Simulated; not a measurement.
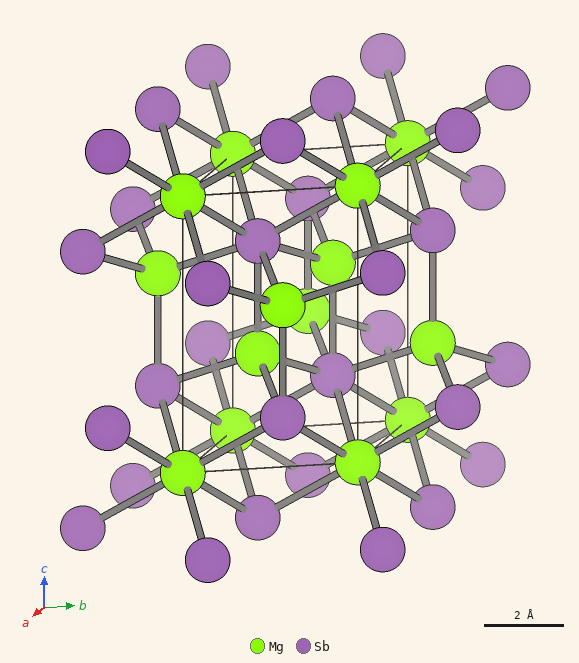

Structure drawing (ball-and-stick), viewed slightly off an axis. The frame is the conventional unit cell; atoms at its boundary are shown with their periodic copies. The bonded neighbours beyond the faces are included.

Sticks join Mg–Sb up to 3.59 Å (cut-off distances).

The composition is Mg3Sb2.

Q: What does the coordination shell of Sb look like?

A: Seven Mg at about 2.8 to 3.1 Å.

Q: Describe the connectivity.

A: The bonds build a three-dimensional framework.

It derives from a structure as deposited in the Crystallography Open Database. Earlier steps of the study may have refined or changed the cell and positions. A calculation with the program used it as input.

Time and hardware: the r2SCAN single point behind this (5 atoms in its input) needed 39 s (wall time) on 2 threads of AMD EPYC 9B45 (Zen 5), with a peak memory of 1.5 GiB. The host was shared, so the time is rough. The program was a development build.
